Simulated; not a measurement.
A periodic structure is given below.

```cif
data_structure
_symmetry_space_group_name_H-M 'P 1'
_symmetry_Int_Tables_number 1
_cell_length_a 4.7595
_cell_length_b 4.7595
_cell_length_c 3.2016
_cell_angle_alpha 90.000
_cell_angle_beta 90.000
_cell_angle_gamma 90.000
_cell_volume 72.52
loop_
_atom_site_label
_atom_site_type_symbol
_atom_site_fract_x
_atom_site_fract_y
_atom_site_fract_z
_atom_site_occupancy
Sn1 Sn 0.50000 0.50000 0.50000 1
Sn2 Sn 0.00000 0.00000 0.00000 1
O1 O 0.30594 0.30594 0.00000 1
O2 O 0.80594 0.19406 0.50000 1
O3 O 0.19406 0.80594 0.50000 1
O4 O 0.69406 0.69406 0.00000 1
```

Describe what this structure looks like.

The stoichiometry is SnO₂. The lattice is primitive tetragonal and the space group P4_2/mnm (No. 136). It belongs to the family called rutile. Atoms per cell: 6 (2 Sn, 4 O). The polyhedra are SnO6 octahedra; they share corners and edges. Sn bonds to six O in a distorted octahedral arrangement at 2.06 to 2.07 Å. O is linked to three Sn at 2.06 to 2.07 Å. The bonds build a three-dimensional framework.

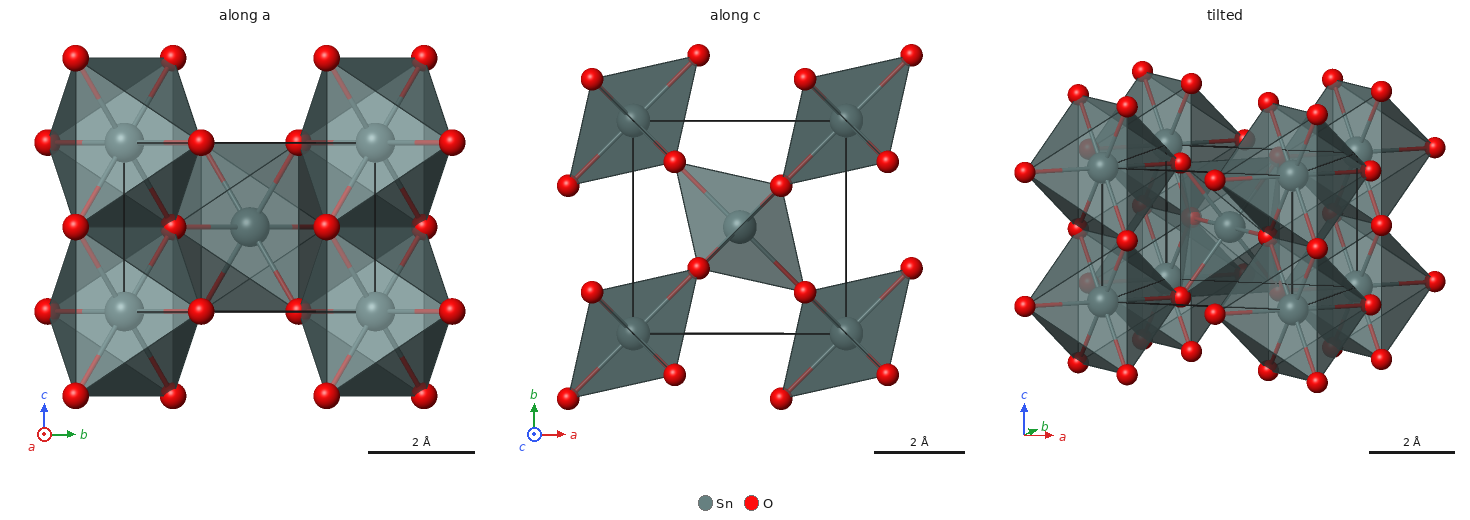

An orthographic polyhedral view of the structure, along the a axis, along the c axis and slightly off an axis. Thin lines show the conventional unit cell, with boundary atoms drawn in all their periodic places. Some neighbours outside the box are added.

Its origin is a structure listed in the Materials Project. The structure drawn was relaxed with DFT r2SCAN, scalar-relativistic, plane waves, PAW.

Time and hardware: the r2SCAN cell relaxation behind this (6 atoms in its input) took 7.1 min of wall time on one thread of Arm Neoverse V1, with a peak memory of 0.7 GiB. The command was `dft run input.yaml --threads 1 --pin off --max-ram 2560MiB --backend cpu --events-out ev --progress --plain --runs-dir out`. The host was shared, so the time is rough. The program was a development build.
